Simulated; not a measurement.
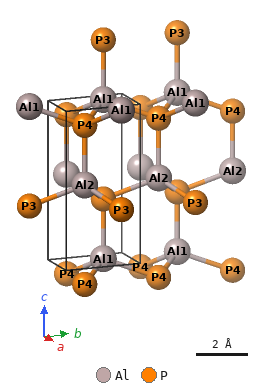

This is the input geometry for a relaxation of solid AlP (set up in P6_3mc). Style: ball-and-stick. Shown: the cell of the calculation, repeated 1 × 2 × 1 with one cell outlined, slightly off an axis.

These are results of DFT PBE, scalar-relativistic, plane waves, PAW, not measurements.

The input:
```yaml
crystal:
  lattice:
    - [3.8634827889, 0.0, 0.0]
    - [-1.9317413945, 3.3458742423, 0.0]
    - [0.0, 0.0, 6.34144315]
  atoms:
    - { symbol: Al, position: [0.33333333, 0.66666667, 6.9e-05] }
    - { symbol: Al, position: [0.66666667, 0.33333333, 0.500069] }
    - { symbol: P, position: [0.33333333, 0.66666667, 0.374931] }
    - { symbol: P, position: [0.66666667, 0.33333333, 0.874931] }
basis:
  ecutwfc: 420
kpoints:
  mp_grid: { grid: [12, 12, 4] }
hamiltonian:
  xc: pbe
scf:
  occupations: { method: gaussian, width: 0.02 }
output:
  forces: true
  stress: true
  eigenvalues: true
  write_density: true
  write_potential: true
  elf: true
  volumetric_format: npy
relax:
  adjacent_minimum: "off"
  f_tol: 0.005
  max_steps: 80
  cell: { stress_tol: 0.05 }
```

Launched with:
```bash
dft run input.yaml --threads 4 --pin off --max-ram 11264MiB --backend cpu --events-out ev --progress --plain --runs-dir out
```

> Where does the relaxation end?

After 2 accepted moves (3 points after the start) the energy has fallen by 1.9 meV per atom. Largest force component: 0.0013 eV/Å at the start, 0.00047 eV/Å at the end. Pressure: 1.62 GPa at the start and 0.02 GPa at the end. The SCF was repeated once at an unchanged geometry on a basis and grid sized afresh for the cell, which shifted the energy by 0.1 meV per atom at most. The atoms keep their places relative to the cell (all moves are under 0.005 Å). The drawn cell changes as follows: a = b 3.863 → 3.888 Å (+0.6 %), c 6.341 → 6.381 Å (+0.6 %); the volume changes by +1.9 %. Some distances before and after: Al1–P3 2.377 → 2.392 Å, Al1–P4 2.368 → 2.382 Å. The space group stays P6_3mc (No. 186). Cost: 3.8 s on 4 threads of Intel(R) Xeon(R) 6975P-C (Granite Rapids), on a shared host, peak memory 0.47 GiB.
